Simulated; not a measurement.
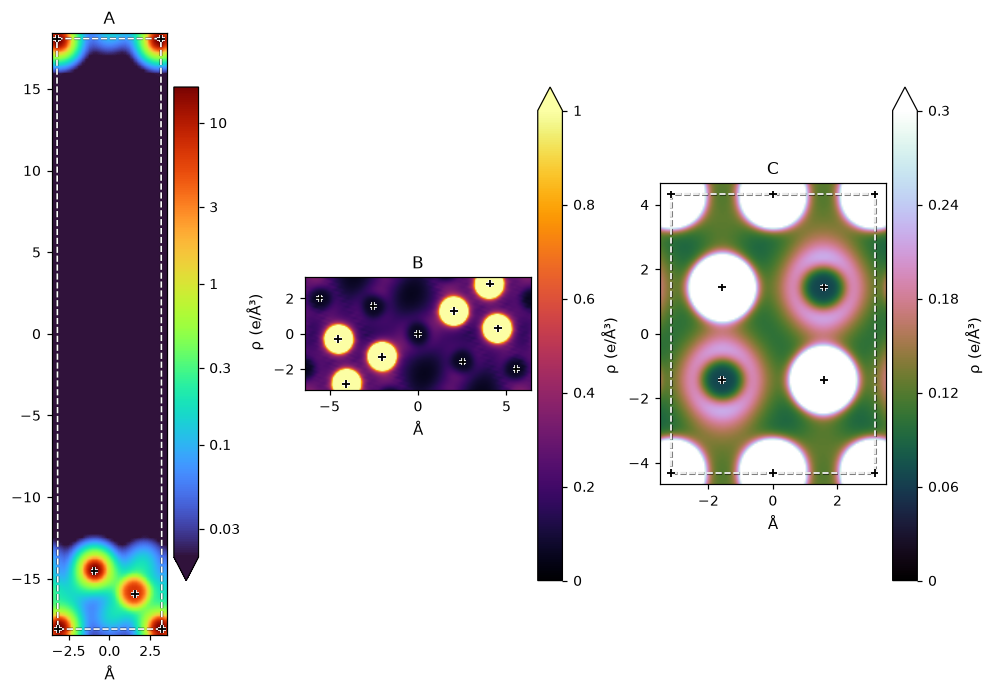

The valence electron density of 3 systems, each on a plane through atoms (crosses mark nuclei in the plane).

These are results of an electronic-structure code, DFT PBE, scalar-relativistic, plane waves, PAW, not measurements.

System 1: Sc2Al, the (110) plane of the conventional cell. Space group P6₃/mmc; a structure from a database of computed crystals, not necessarily the ambient phase; changed on purpose from its base cell (volume × 1.06, shape and atoms relaxed); computed pressure about −4 GPa in this cell.

System 2: Te2Mo, the (010) plane of the conventional cell. Space group P2₁/m; a structure from a database of computed crystals, not necessarily the ambient phase; computed without spin polarisation.

```
Te Mo
1.0
     6.36788    0.00000    0.00266
     0.00000    3.46759    0.00000
    -0.07070    0.00000   36.17176
Te Mo
4 2
Cartesian
  0.4627 2.6007 16.0171
  5.8345 0.8669 20.1574
  3.5954 0.8669 16.6083
  2.7018 2.6007 19.5661
  5.1818 2.6007 18.1857
  1.1154 0.8669 17.9887
```

System 3: AlCu, the (010) plane of the conventional cell. Space group C2/m; not relaxed (largest force 0.6 eV/Å); computed without spin polarisation.

```xyz
20
Lattice="12.0653 0.0000 0.0000 0.0000 4.1050 0.0000 -3.9605 0.0000 5.6660" Properties=species:S:1:pos:R:3 pbc="T T T"
Al   -1.9803    2.0525    2.8330
Al    4.0524    0.0000    2.8330
Al   -1.5082    0.0000    4.8331
Al    4.5245    2.0525    4.8331
Al    3.5803    2.0525    0.8329
Al    9.6130    0.0000    0.8329
Al    1.5316    0.0000    4.4025
Al    7.5643    2.0525    4.4025
Al    0.5405    2.0525    1.2635
Al    6.5732    0.0000    1.2635
Cu    0.0000    0.0000    0.0000
Cu    6.0327    2.0525    0.0000
Cu    2.0115    0.0000    1.5412
Cu    8.0441    2.0525    1.5412
Cu    0.0607    2.0525    4.1249
Cu    6.0934    0.0000    4.1249
Cu   -0.4513    0.0000    2.5271
Cu    5.5814    2.0525    2.5271
Cu    2.5234    2.0525    3.1390
Cu    8.5561    0.0000    3.1390
```

Match each panel to its system.

Answer. Panel A is system 2, Te2Mo: the plane holds Te and Mo. Te–Mo (2.72 Å): ρ is about 0.43 e/Å³ halfway. Panel B is system 3, AlCu: the plane holds Al and Cu. Al–Cu (2.42 Å): ρ is about 0.34 e/Å³ halfway. Panel C is system 1, Sc2Al: the plane holds Sc and Al. Sc–Al (2.88 Å): ρ at the midpoint is about 0.17 e/Å³.

Wall-clock times: PBE fixed-volume relaxation (6 atoms), 68 s on one thread; PBE single point (2 runs, 6 to 10 atoms), 3.9 to 4.7 min each on 2 threads. They ran on Arm Neoverse V1 or Intel Xeon Platinum 8259CL (Skylake/Cascade Lake). Launch command of the longest: `dft run input.yaml --threads 2 --pin off --max-ram 5120MiB --backend cpu --events-out ev --progress --plain --runs-dir out`. The times give a sense of scale, and aren't a controlled comparison. The hosts were shared with other jobs. The program was a development build.
